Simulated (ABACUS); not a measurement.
System: rocksalt NaI, space group Fm-3m, 2 atoms in the primitive cell. The cell is scaled uniformly. ABACUS 3.10.1; PBEsol, PseudoDojo NC SR 0.4.1 PBEsol standard, no spin polarisation, no spin-orbit coupling, 6×6×6 k mesh, 1211 eV cutoff, Fermi-Dirac smearing of 0.05 eV.

At −0.2 GPa the lowest conduction levels at the points plotted lie 3.56 eV (Γ), 4.46 eV (X) and 4.95 eV (L) above the valence top at Γ.

How does each level move from −1.2 GPa to 0.5 GPa?

Answer. Γ rises by 0.30 eV, X rises by 0.07 eV and L stays within 0.03 eV. Straight lines through the points have slopes of +167 at Γ, +41 at X and +14 at L (meV per GPa). The lowest is the one at Γ, over the whole range, so among these points the gap stays direct.

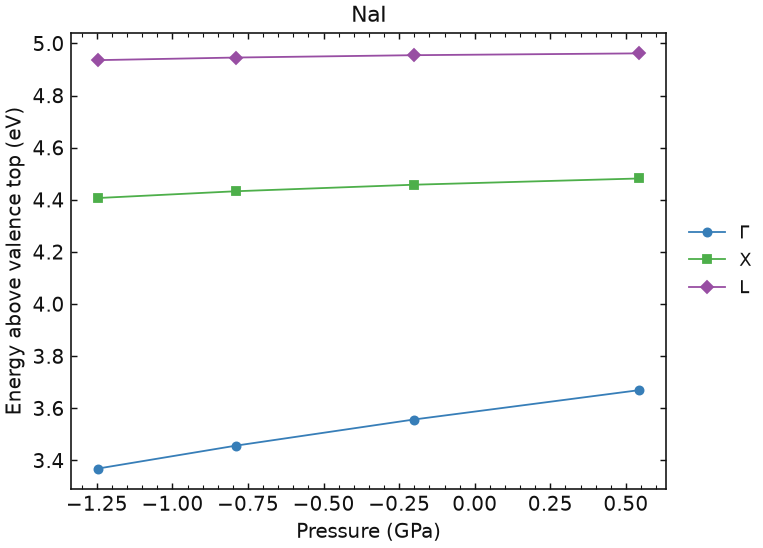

Lowest conduction level at each named k point, counted from the valence-band top at Γ.

| pressure | Γ (eV) | X (eV) | L (eV) | volume (Å³/atom) |
| --- | --- | --- | --- | --- |
| −1.2 GPa | 3.37 | 4.41 | 4.94 | 35.93 |
| −0.8 GPa | 3.46 | 4.43 | 4.95 | 34.58 |
| −0.2 GPa | 3.56 | 4.46 | 4.95 | 33.22 |
| 0.5 GPa | 3.67 | 4.48 | 4.96 | 31.87 |

Spin-orbit coupling is left out, which matters for I. LDA, GGA and most meta-GGA functionals understate gaps.

Run times: 4 timed runs behind this (PBEsol equation of state; inputs of 2 atoms) took 9.8 to 13 s of wall time each, on 4 MPI ranks of Intel Xeon Platinum 8259CL (Skylake/Cascade Lake). Launch command: `OMP_NUM_THREADS=1 mpirun -np 4 abacus > log`. The hosts were shared with other jobs, which can slow a run.
